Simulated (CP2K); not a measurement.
## Ge: geometry relaxation (part 1 of 4)

System: Ge (4 atoms in the cell).
Method: DFT, PBE, Gaussian and plane waves, basis SZV-MOLOPT-SR-GTH, GTH potentials (CP2K 2026.2).

The structure derives from a Materials Project entry. The geometry comes from this level: r2SCAN.

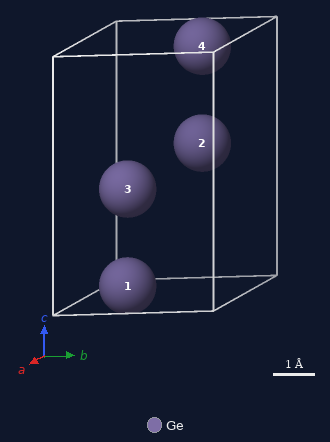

Figure 1. The structure as given in the input (spheres-only view of the cell of the calculation, seen slightly off an axis; atoms are numbered from 1 in the order of the input).

### The input
```
&GLOBAL
 PROJECT run
 RUN_TYPE CELL_OPT
 PRINT_LEVEL LOW
&END GLOBAL
&MOTION
 &CELL_OPT
  OPTIMIZER BFGS
  KEEP_SPACE_GROUP T
  KEEP_SYMMETRY F
  EXTERNAL_PRESSURE [bar] 0.0
  PRESSURE_TOLERANCE [bar] 300
  MAX_FORCE 3e-4
  MAX_ITER 30
 &END CELL_OPT
 &PRINT
  &CELL
  &END CELL
  &FORCES
  &END FORCES
  &STRESS
  &END STRESS
 &END PRINT
&END MOTION
&FORCE_EVAL
 METHOD QS
 STRESS_TENSOR ANALYTICAL
 &DFT
  BASIS_SET_FILE_NAME BASIS_MOLOPT
  POTENTIAL_FILE_NAME GTH_POTENTIALS
  &QS
   EXTRAPOLATION USE_GUESS
  &END QS
  &MGRID
   CUTOFF 280
   REL_CUTOFF 50
  &END MGRID
  &XC
   &XC_FUNCTIONAL PBE
   &END XC_FUNCTIONAL
  &END XC
  &KPOINTS
   SCHEME MONKHORST-PACK 5 5 5
   SYMMETRY F
   FULL_GRID F
  &END KPOINTS
  &SCF
   ADDED_MOS 10
   EPS_SCF 1e-6
   MAX_SCF 80
   &DIAGONALIZATION
   &END DIAGONALIZATION
   &MIXING
    METHOD BROYDEN_MIXING
    ALPHA 0.3
   &END MIXING
   &SMEAR
    METHOD FERMI_DIRAC
    ELECTRONIC_TEMPERATURE [K] 232
   &END SMEAR
   &PRINT
    &ITERATION_INFO
    &END ITERATION_INFO
   &END PRINT
  &END SCF
 &END DFT
 &SUBSYS
  &CELL
   A 3.99799940 0.00000000 0.00000000
   B -1.99899970 3.46236905 0.00000000
   C 0.00000000 0.00000000 6.59185804
  &END CELL
  &COORD
   SCALED
   Ge 0.66666667 0.33333333 0.06283200
   Ge 0.33333333 0.66666667 0.56283200
   Ge 0.66666667 0.33333333 0.43716800
   Ge 0.33333333 0.66666667 0.93716800
  &END COORD
  &KIND Ge
   BASIS_SET SZV-MOLOPT-SR-GTH
   POTENTIAL GTH-PBE
  &END KIND
 &END SUBSYS
 &PRINT
  &STRESS_TENSOR
  &END STRESS_TENSOR
  &FORCES
  &END FORCES
 &END PRINT
&END FORCE_EVAL
```

Run on 2 threads of Arm Neoverse V1, 24 GiB of memory available, shared host.

Launched with:
```bash
cp2k.psmp -i run.inp
```

### The program's output
```
gj8kf1

 CP2K| version string:                                       CP2K version 2026.2
 CP2K|            -lib tblite libvori libbqb
 CP2K| Input file name                                                   run.inp

 GLOBAL| Force Environment number                                              1
 GLOBAL| Cholesky decomposition library                                ScaLAPACK
 GLOBAL| Direct generalized diagonalization requested                          F
 GLOBAL| Matrix multiplication library                                 ScaLAPACK

 GENERATE|  Preliminary Number of Bonds generated:                             0
 GENERATE|  Achieved consistency in connectivity generation.

 *******************************************************************************
 *******************************************************************************
 **                                                                           **
 **     #####                         ##              ##                      **
 **    ##   ##            ##          ##              ##                      **
 **   ##     ##                       ##            ######                    **
 **   ##     ##  ##   ##  ##   #####  ##  ##   ####   ##    #####    #####    **
 **   ##     ##  ##   ##  ##  ##      ## ##   ##      ##   ##   ##  ##   ##   **
 **   ##  ## ##  ##   ##  ##  ##      ####     ###    ##   ######   ######    **
 **    ##  ###   ##   ##  ##  ##      ## ##      ##   ##   ##       ##        **
 **     #######   #####   ##   #####  ##  ##  ####    ##    #####   ##        **
 **           ##                                                    ##        **
 **                                                                           **
 **                                                ... make the atoms dance   **
 **                                                                           **
 **                      J. Chem. Phys. 152, 194103 (2020)                    **
 **                                                                           **
 *******************************************************************************

 *** available. The full set of unoccupied MOs will be used. Use           ***
 *** 'ADDED_MOS -1' to always use all available MOs and to get rid of this ***
 *** warning.                                                              ***

 TOTAL NUMBERS AND MAXIMUM NUMBERS

  Total number of            - Atomic kinds:                                   1
                             - Atoms:                                          4
                             - Shell sets:                                     4
                             - Shells:                                         8
                             - Primitive Cartesian functions:                 16
                             - Cartesian basis functions:                     16
                             - Spherical basis functions:                     16

  Maximum angular momentum of the orbital basis functions:                     1

 SCF PARAMETERS         Density guess:                                    ATOMIC
                        --------------------------------------------------------
                        max_scf:                                              80
                        max_scf_history:                                       0
                        max_diis:                                              4
                        --------------------------------------------------------
                        eps_scf:                                        1.00E-06
                        eps_scf_history:                                0.00E+00
                        eps_diis:                                       1.00E-01
                        eps_eigval:                                     1.00E-05
                        --------------------------------------------------------
                        level_shift [a.u.]:                             0.000000
                        added MOs                                         8    0
                        --------------------------------------------------------
                        Mixing method:                            BROYDEN_MIXING
                                                charge density mixing in g-space
                        --------------------------------------------------------
                        Smear method:                                FERMI_DIRAC
                        Electronic temperature [K]:                        232.0
                        Electronic temperature [a.u.]:                  7.35E-04
                        Accuracy threshold:                             1.00E-10
                        --------------------------------------------------------
                        No outer SCF

 CELL_OPT| Pressure tolerance [bar]:                                       300.0
 CELL_OPT| Keep volume of cell:                                               NO
 CELL_OPT| Keep angles between the cell vectors:                              NO
 CELL_OPT| Keep cell symmetry:                                                NO
 CELL_OPT| Constraint:                                                      NONE

 BFGS| Use rational function optimization for step estimation:                NO
 BFGS| Use model Hessian for initial guess:                                   NO
 BFGS| Restart Hessian:                                                       NO
 BFGS| Trust radius:                                                       0.472

 -------------------------------------------------------------------------------
 ----                   SPACE GROUP SYMMETRY INFORMATION                    ----
 -------------------------------------------------------------------------------
 SPGR| SPACE GROUP NUMBER:                                                   194
 SPGR| INTERNATIONAL SYMBOL:                                            P6_3/mmc
 SPGR| POINT GROUP SYMBOL:                                                 6/mmm
 SPGR| SCHOENFLIES SYMBOL:                                                 D6h^4
 SPGR| NUMBER OF SYMMETRY OPERATIONS:                                         24
 SPGR| NUMBER OF UNIQUE ROTATIONS:                                            24
 SPGR| NUMBER OF REDUCED SYMMETRY OPERATIONS:                                 24
 SPGR| NUMBER OF PARTICLES AND SYMMETRIZED PARTICLES:                  4       4
 SPGR| NUMBER OF ATOMS AND SYMMETRIZED ATOMS:                          4       4
 SPGR| NUMBER OF SHELLS AND SYMMETRIZED SHELLS:                        0       0

 *******************************************************************************
 ***                     STARTING   CELL   OPTIMIZATION                      ***
 ***                                   BFGS                                  ***
 *******************************************************************************

 CELL| Volume [angstrom^3]:                                            91.248120
 CELL| Vector a [angstrom]:       3.998     0.000     0.000   |a| =     3.997999
 CELL| Vector b [angstrom]:      -1.999     3.462     0.000   |b| =     3.997999
 CELL| Vector c [angstrom]:       0.000     0.000     6.592   |c| =     6.591858
 CELL| Angle (b,c), alpha [degree]:                                    90.000000
 CELL| Angle (a,c), beta  [degree]:                                    90.000000
 CELL| Angle (a,b), gamma [degree]:                                   120.000000
 CELL| Numerically orthorhombic:                                              NO
 CELL| Periodicity                                                           XYZ

 Extrapolation method: initial_guess

 Number of electrons:                                                         16
 Number of occupied orbitals:                                                  8
 Number of molecular orbitals:                                                16

 Number of orbital functions:                                                 16
 Number of independent orbital functions:                                     16

 SCF WAVEFUNCTION OPTIMIZATION

  ------------------------------------------------------------------------------
     1 NoMix/Diag. 0.30E+00    0.2     0.66416602       -15.1070988192 -1.51E+01
     2 Broy./Diag. 0.30E+00    0.2     0.00098484       -16.0235092185 -9.16E-01
     3 Broy./Diag. 0.30E+00    0.2     0.00385267       -15.6035505290  4.20E-01
     4 Broy./Diag. 0.30E+00    0.2     0.00019530       -15.5930658380  1.05E-02
     5 Broy./Diag. 0.30E+00    0.2     0.00048739       -15.5755097459  1.76E-02
     6 Broy./Diag. 0.30E+00    0.2     0.00000271       -15.5752617203  2.48E-04
     7 Broy./Diag. 0.30E+00    0.2     0.00000515       -15.5754896649 -2.28E-04
     8 Broy./Diag. 0.30E+00    0.2     0.00000005       -15.5754897064 -4.15E-08

  *** SCF run converged in     8 steps ***

  Electronic density on regular grids:        -15.9999999989        0.0000000011
  Core density on regular grids:               15.9999999947       -0.0000000053
  Total charge density on r-space grids:       -0.0000000042
  Total charge density g-space grids:          -0.0000000042

  Overlap energy of the core charge distribution:               0.00000003376129
  Self energy of the core charge distribution:                -33.43345680283001
  Core Hamiltonian energy:                                      8.74243566345176
  Hartree energy:                                              13.96488204379709
  Exchange-correlation energy:                                 -4.84935064377512
  Electronic entropic energy:                                  -0.00000000082878
  Fermi energy:                                                 0.21828895738401

  Total energy:                                               -15.57548970642375
  Total energy (extrapolated to T->0):                        -15.57548970600936

 ENERGY| Total FORCE_EVAL ( QS ) energy [hartree]            -15.575489985183752

 FORCES| Atomic forces [hartree/bohr]
 FORCES|   Atom     x               y               z               |f|
 FORCES|      1  4.25077442E-11 -1.82365408E-09  7.07985652E-04   7.07985652E-04
 FORCES|      2 -5.51247518E-10  2.12705575E-09  7.07984787E-04   7.07984787E-04
 FORCES|      3  5.83824171E-10 -1.91335742E-09 -7.07985671E-04   7.07985671E-04
 FORCES|      4 -7.50401884E-11  1.61000630E-09 -7.07984767E-04   7.07984767E-04
 FORCES| Sum     4.42084102E-14  5.05426911E-14 -1.42351408E-13
 FORCES| Total atomic force                                       1.57393998E-13

 STRESS| Analytical stress tensor [bar]
 STRESS|                        x                   y                   z
 STRESS|      x       -2.24397035753E+04  -1.35023949247E-02  -1.91258976307E-04
 STRESS|      y       -1.35023949247E-02  -2.24397131259E+04   1.13415351276E-04
 STRESS|      z       -1.91258976307E-04   1.13415351276E-04  -2.65733839446E+04
 STRESS| 1/3 Trace                                            -2.38176002153E+04
 STRESS| Determinant                                          -1.33807753268E+13

 STRESS| Eigenvectors and eigenvalues of the analytical stress tensor [bar]
 STRESS|                        1                   2                   3
 STRESS| Eigenvalues  -2.65733839446E+04  -2.24397226726E+04  -2.24396940287E+04
 STRESS|      x           0.000000046268      0.577311068288      0.816524298739
 STRESS|      y          -0.000000027437      0.816524298739     -0.577311068288
 STRESS|      z           1.000000000000     -0.000000004308     -0.000000053619

 SPGR STRESS| Symmetrized stress tensor [GPa]
 SPGR STRESS|                        x                   y                   z
 SPGR STRESS|      x       -2.24397083164E+00   1.92952054979E-17  -1.45740525759E-26
 SPGR STRESS|      y        1.92952054979E-17  -2.24397083849E+00   2.47563575592E-24
 SPGR STRESS|      z       -1.45740525759E-26   2.47563575592E-24  -2.65733839446E+00
 SPGR STRESS| 1/3 Trace                                            -2.38176002153E+00
 SPGR STRESS| Determinant                                          -1.33807753268E+01

 SPGR STRESS| Eigenvectors and eigenvalues of the symmetrized stress tensor [GPa]
 SPGR STRESS|                        1                   2                   3
 SPGR STRESS| Eigenvalues  -2.65733839446E+00  -2.24397083849E+00  -2.24397083164E+00
 SPGR STRESS|      x           0.000000000000      0.000000000000      1.000000000000
 SPGR STRESS|      y           0.000000000000      1.000000000000      0.000000000000
 SPGR STRESS|      z           1.000000000000      0.000000000000      0.000000000000

 OPT| **************************************************************************
 OPT| Step number                                                              0
 OPT| Optimization method                                                   BFGS
 OPT| Total energy [hartree]                                      -15.5754899852
 OPT| Internal pressure [bar]                                  -23817.6002152837
 OPT| Used time [s]                                                        2.095
 OPT| **************************************************************************
 OPT| Estimated peak process memory [MiB]                                    228

 --------------------------
 OPTIMIZATION STEP:      1
 --------------------------

 CELL| Volume [angstrom^3]:                                            91.040375
 CELL| Vector a [angstrom]:       3.995     0.000     0.000   |a| =     3.994710
 CELL| Vector b [angstrom]:      -1.999     3.459     0.000   |b| =     3.994710
 CELL| Vector c [angstrom]:      -0.000     0.000     6.589   |c| =     6.589495
 CELL| Angle (b,c), alpha [degree]:                                    90.000000
 CELL| Angle (a,c), beta  [degree]:                                    90.000000
 CELL| Angle (a,b), gamma [degree]:                                   120.027241
 CELL| Numerically orthorhombic:                                              NO
 CELL| Periodicity                                                           XYZ

 Extrapolation method: initial_guess

 Number of electrons:                                                         16
 Number of occupied orbitals:                                                  8
 Number of molecular orbitals:                                                16

 Number of orbital functions:                                                 16
 Number of independent orbital functions:                                     16

 SCF WAVEFUNCTION OPTIMIZATION
```

Timing: the PBE relaxation behind this (4 atoms in its input) took 21 s (wall time) on 2 threads of Arm Neoverse V1. The machine was shared, so the time is rough.
